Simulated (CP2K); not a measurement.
## TiTeSe: 6 runs along one coordinate

System: TiTeSe (P3m1, 3 atoms in the cell).
Method: Kohn-Sham DFT of a periodic cell, PBEsol, GTH-PBE with UZH-TZVP basis, no spin polarisation (CP2K 2026.2).

The 6 runs differ only in the geometry, by an even scaling of the cell at fixed fractional positions. The structure derives from a Materials Project entry.

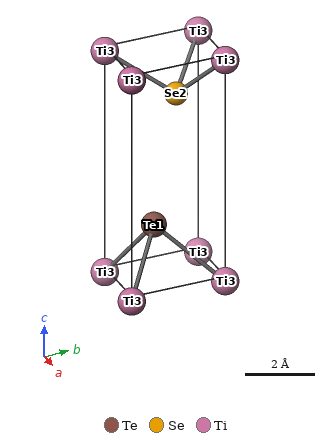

Figure 1. The structure of run 4 (ball-and-stick view of the cell of the calculation, seen slightly off an axis; atoms are numbered from 1 in the order of the input). An atom can appear more than once, as a periodic image.

**Input of run 4**
```
&GLOBAL
  PROJECT titese_eos
  RUN_TYPE ENERGY_FORCE
  PRINT_LEVEL LOW
&END GLOBAL
&FORCE_EVAL
  METHOD QS
  STRESS_TENSOR ANALYTICAL
  &DFT
    BASIS_SET_FILE_NAME BASIS_MOLOPT_UZH
    POTENTIAL_FILE_NAME POTENTIAL_UZH
    WFN_RESTART_FILE_NAME previous-RESTART.kp
    &MGRID
      CUTOFF 450
      REL_CUTOFF 60
      NGRIDS 5
    &END MGRID
    &QS
      METHOD GPW
      EPS_DEFAULT 1.0E-10
    &END QS
    &KPOINTS
      SCHEME MONKHORST-PACK 8 8 4
      GAMMA_CENTERED T
      SYMMETRY T
      SYMMETRY_BACKEND SPGLIB
    &END KPOINTS
    &SCF
      SCF_GUESS RESTART
      EPS_SCF 1.0E-6
      MAX_SCF 100
      ADDED_MOS 15
      CHOLESKY OFF
      EPS_EIGVAL 1.0E-7
      &DIAGONALIZATION ON
        ALGORITHM STANDARD
      &END DIAGONALIZATION
      &MIXING ON
        METHOD BROYDEN_MIXING
        ALPHA 0.4
        BETA 1.5
        NBUFFER 8
      &END MIXING
      &SMEAR ON
        METHOD FERMI_DIRAC
        ELECTRONIC_TEMPERATURE 580.23
      &END SMEAR
    &END SCF
    &XC
      &XC_FUNCTIONAL
        &GGA_X_PBE_SOL
        &END GGA_X_PBE_SOL
        &GGA_C_PBE_SOL
        &END GGA_C_PBE_SOL
      &END XC_FUNCTIONAL
    &END XC
    &PRINT
      &KPOINTS ON
      &END KPOINTS
      &MULLIKEN ON
      &END MULLIKEN
      &MO ON
        ENERGIES T
        OCCUPATION_NUMBERS T
        &EACH
          QS_SCF 0
        &END EACH
        ADD_LAST NUMERIC
      &END MO
    &END PRINT
  &END DFT
  &SUBSYS
    &CELL
      A 3.7095334435 0.0000000000 0.0000000000
      B -1.8547667217 3.2125501982 0.0000000000
      C 0.0000000000 0.0000000000 6.6786906312
      PERIODIC XYZ
    &END CELL
    &COORD
      Te  1.8547667220 1.0708500660 1.6808123131
      Se  -0.0000000002 2.1417001322 5.1400383890
      Ti  0.0000000000 0.0000000000 6.5365373058
    &END COORD
    &KIND Te
      BASIS_SET TZVP-MOLOPT-PBE-GTH-q6
      POTENTIAL GTH-PBE-q6
    &END KIND
    &KIND Se
      BASIS_SET TZVP-MOLOPT-PBE-GTH-q6
      POTENTIAL GTH-PBE-q6
    &END KIND
    &KIND Ti
      BASIS_SET TZVP-MOLOPT-PBE-GTH-q12
      POTENTIAL GTH-PBE-q12
    &END KIND
    &PRINT
      &ATOMIC_COORDINATES ON
      &END ATOMIC_COORDINATES
      &CELL ON
      &END CELL
    &END PRINT
  &END SUBSYS
  &PRINT
    &FORCES ON
    &END FORCES
    &STRESS_TENSOR ON
    &END STRESS_TENSOR
  &END PRINT
&END FORCE_EVAL
```

Command:
```bash
OMP_NUM_THREADS=1 cp2k.psmp -i titese_eos.inp -o titese_eos.out
```

Lattice vectors (Å) and fractional positions of run 4:
```
   3.709533    0.000000    0.000000
  -1.854767    3.212550    0.000000
   0.000000    0.000000    6.678691
Te  0.666667  0.333333  0.251668
Se  0.333333  0.666667  0.769618
Ti  0.000000  0.000000  0.978715
```

Run 5 differs from it as follows:
```diff
-      A 3.7095334435 0.0000000000 0.0000000000
-      B -1.8547667217 3.2125501982 0.0000000000
-      C 0.0000000000 0.0000000000 6.6786906312
+      A 3.7336219979 0.0000000000 0.0000000000
+      B -1.8668109990 3.2334114983 0.0000000000
+      C 0.0000000000 0.0000000000 6.7220599674
-      Te  1.8547667220 1.0708500660 1.6808123131
-      Se  -0.0000000002 2.1417001322 5.1400383890
-      Ti  0.0000000000 0.0000000000 6.5365373058
+      Te  1.8668109991 1.0778038327 1.6917269846
+      Se  -0.0000000002 2.1556076656 5.1734161969
+      Ti  0.0000000000 0.0000000000 6.5789835426
```

**Results, with one run withheld**

| run | volume per atom (Å³) | free energy per atom, from the lowest run given (meV) | pressure (GPa) |
| --- | --- | --- | --- |
| 1 | 24.449 | 11.10 | 3.39 |
| 2 | 24.970 | 2.92 | 1.68 |
| 3 | 25.490 | 0.00 | 0.14 |
| 4 | 26.530 | 7.94 | −2.50 |
| 5 | 27.050 | ? | ? |
| 6 | 27.571 | 31.33 | −4.63 |

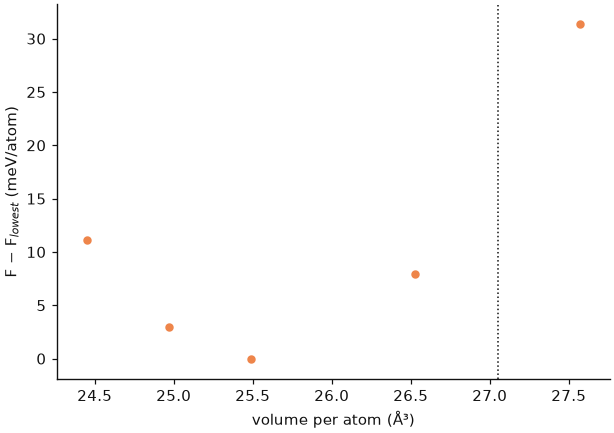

Figure 2. Free energy per atom of the runs given; the dotted line marks run 5.

What should run 5 give?

A cubic polynomial in V^(−2/3) (the Birch–Murnaghan form), fitted to the 5 runs given, misses them by at most 0.01 meV per atom. With x = V^(−2/3) − 0.11464 Å⁻², it reads F = 0.40788 − 1272.1 x + 9.5545e+05 x² + 5.2418e+05 x³ (meV per atom). At run 5 it gives 17.89 meV per atom, and the run itself gives 17.90. The slope of the fit gives a pressure −dF/dV of −3.62 GPa there, and the run prints −3.62 GPa. The fit has its minimum at 25.540 Å³ per atom, where V d²F/dV² gives 70.9 GPa. Cell shape and fractional positions are held, so this is the stiffness under even scaling; the relaxed bulk modulus wasn't computed and can be far lower in a crystal of layers, chains or molecules like this one.

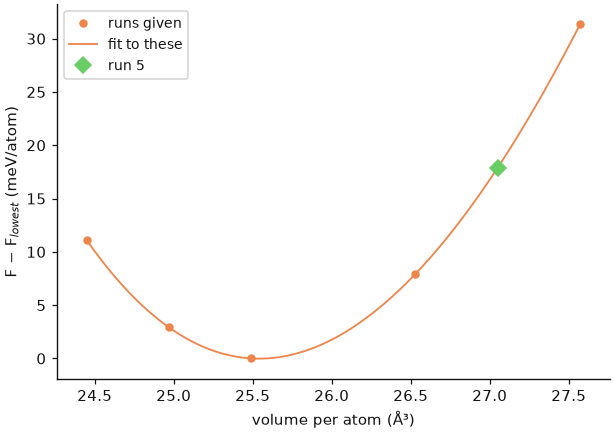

Figure 3. The fit and the withheld run.

**Some lines of the output (run 5)**
```
[...]
 CELL| Volume [angstrom^3]:                                            81.150969
 CELL_REF| Volume [angstrom^3]:                                        81.150969
                        Smear method:                                FERMI_DIRAC
  Step     Update method      Time    Convergence         Total energy    Change
  Fermi energy:                                                 0.18383818825118
  Total energy:                                               -75.61846767114099
  Total energy (extrapolated to T->0):                        -75.61829343896233
 MO| E(Fermi):            0.183838 a.u.          5.002492 eV
 MO| Band gap:            0.098793 a.u.          2.688305 eV
 MO| Band gap:            0.105372 a.u.          2.867318 eV
```

Timing: 6 timed runs behind this (PBEsol single point; inputs of 3 atoms) took 64 to 82 s of wall time each (median 72 s), on one thread of AMD EPYC 7571. The hosts were shared with other jobs.
